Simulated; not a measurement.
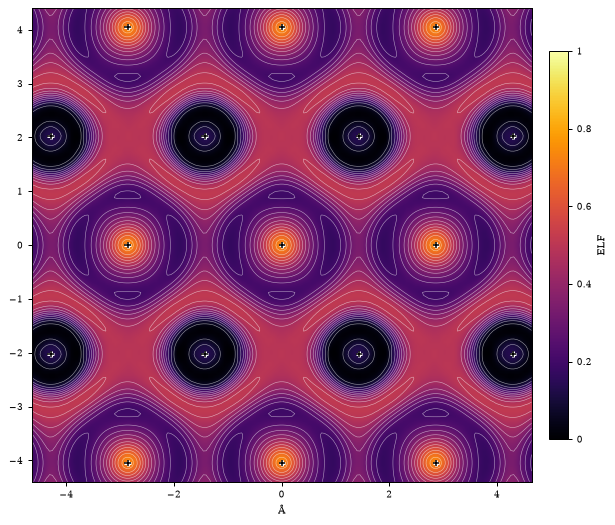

The electron localisation function on a plane through atoms (crosses mark nuclei in the plane).

Method: Kohn-Sham DFT of a periodic cell, PBEsol, built-in PAW.

Candidates:
A. AlNi, a = 2.86 Å, b = 2.86 Å, c = 2.86 Å, α = 90.00°, β = 90.00°, γ = 90.00°. Space group Pm-3m; the program warned that a starting moment wasn't kept; spin-polarised, but the moments vanished.
B. TlBr, a = 3.91 Å, b = 3.91 Å, c = 3.91 Å, α = 90.00°, β = 90.00°, γ = 90.00°. Space group Pm-3m.

Which system is this?

Candidate A: AlNi on the (11̄0) plane of the conventional cell, which holds Ni and Al. Al–Ni (2.48 Å): the ELF is about 0.40 at the midpoint.

Of two timed runs behind this (PBEsol cell relaxation), the shorter needed 6.8 s of wall time and the longer 9.6 s, on 2 threads of Intel Xeon at 2.5 GHz (Skylake/Cascade Lake). Shared hosts; development build.
